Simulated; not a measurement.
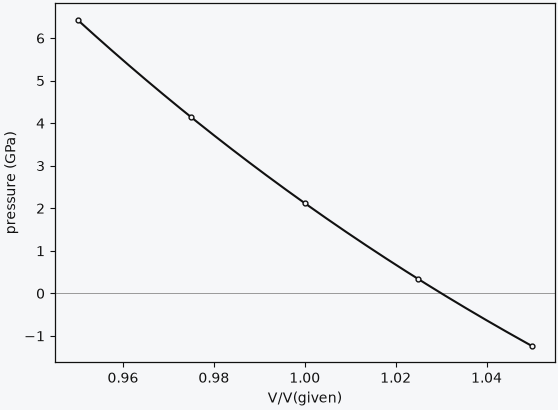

The picture above shows the pressure against V/V(given).

How it was computed, with an electronic-structure code: periodic Kohn-Sham DFT of a crystal at fixed atoms, scaled to the stated factor times the given cell; pressure positive in compression. Level: PBE.

For which of these solids was it computed?
A. CdS, F-43m (No. 216), 25.5 Å³/atom
B. PtS, F-43m (No. 216), 19.8 Å³/atom
C. LiF, Fm-3m (No. 225), 8.2 Å³/atom

C, LiF: pressure from −1.238 GPa to 6.431 GPa. The others give: PtS, pressure from −5.8 GPa to 8.3 GPa; CdS, pressure from −0.948 GPa to 3.786 GPa.

For PtS, limits of the calculation: no spin-orbit coupling on heavy atoms.

Cost: 15 timed runs behind this needed 1.2 to 23 s of wall time each (median 2.2 s), on one thread of Intel Xeon 6975P-C (Granite Rapids) or Intel Xeon Platinum 8488C (Sapphire Rapids), where recorded. Some shared hosts; development build.
